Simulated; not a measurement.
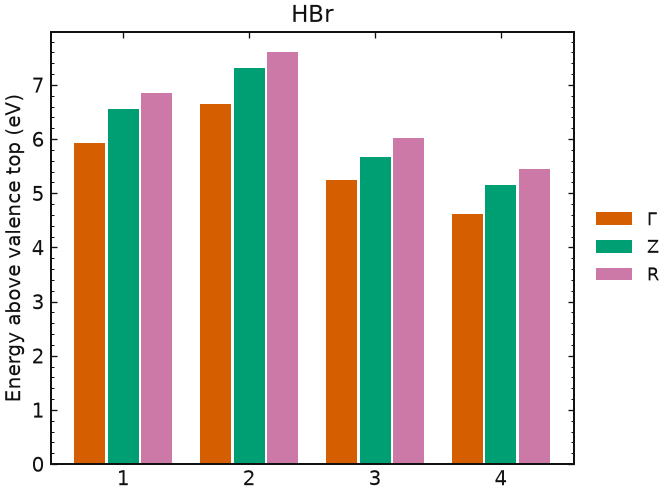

Lowest conduction level at each named k point, counted from the valence-band top at Γ, by several methods on one cell of HBr, space group Pnma, 8 atoms in the cell, relaxed with r2SCAN+rVV10; a = 5.26 Å, b = 5.35 Å, c = 6.12 Å, α = 90.00°, β = 90.00°, γ = 90.00°. All runs are without spin-orbit coupling and carry no moments. In reduced coordinates of the cell that was run, Z is (0, 0, 0.5) and R is (0.5, 0.5, 0.5).

Which column is which method? They are PBE0, HSE06, PBE and r2SCAN.

Answer. 1 is HSE06; 2 is PBE0; 3 is r2SCAN; 4 is PBE.

```
method  program  Γ (eV)  Z (eV)  R (eV)
   PBE  unnamed    4.62    5.16    5.45
r2SCAN  unnamed    5.24    5.67    6.02
 HSE06  unnamed    5.93    6.55    6.85
  PBE0  unnamed    6.65    7.31    7.60
```

Does PBE0 shift these levels rigidly from PBE?

Answer. The shifts are +2.03 eV at Γ, +2.15 eV at Z and +2.15 eV at R, and at points that aren't plotted +2.28 eV (Y), +2.31 eV (T), +2.26 eV (X), +2.30 eV (U) and +2.19 eV (S): over the named points that both runs hold, a spread of 0.28 eV on a mean of 2.21 eV, so one shift describes them only roughly.

Settings. PBE: built-in PAW set, 6×6×4 k mesh, 420 eV cutoff, Fermi-Dirac smearing of 0.02 eV. r2SCAN: built-in PAW set, 6×6×4 k mesh, 500 eV cutoff, fixed occupations. HSE06: built-in PAW set, 4×4×2 k mesh, 420 eV cutoff, fixed occupations. PBE0: built-in PAW set, 4×4×2 k mesh, 420 eV cutoff, fixed occupations.

Spin-orbit coupling is left out, which matters for Br. The cell comes from a database of computed structures, and whether it is the stable form of this composition wasn't checked. r2SCAN, HSE06 and PBE0: the PAW data sets were made with another functional. LDA, GGA and most meta-GGA functionals understate gaps. HSE06 and PBE0: the k mesh is coarse, so the values aren't converged, least of all with exact exchange. In reduced coordinates of the cell that was run, Y is (0, 0.5, 0), T is (0, 0.5, 0.5), X is (0.5, 0, 0), U is (0.5, 0, 0.5) and S is (0.5, 0.5, 0).

Wall-clock times with 8 atoms in the input: r2SCAN single point, 11 s; PBE band structure, 13 s; PBE0 single point, 60 s; HSE06 single point, 62 s. They ran on 4 threads of Arm Neoverse V2. Launch command: `dft run input.yaml --threads 4 --pin off --max-ram 5529MiB --backend cpu --events-out ev --progress --plain --runs-dir out`. The times give a sense of scale, and aren't a controlled comparison. The hosts were shared, so the times are rough. The program was a development build.
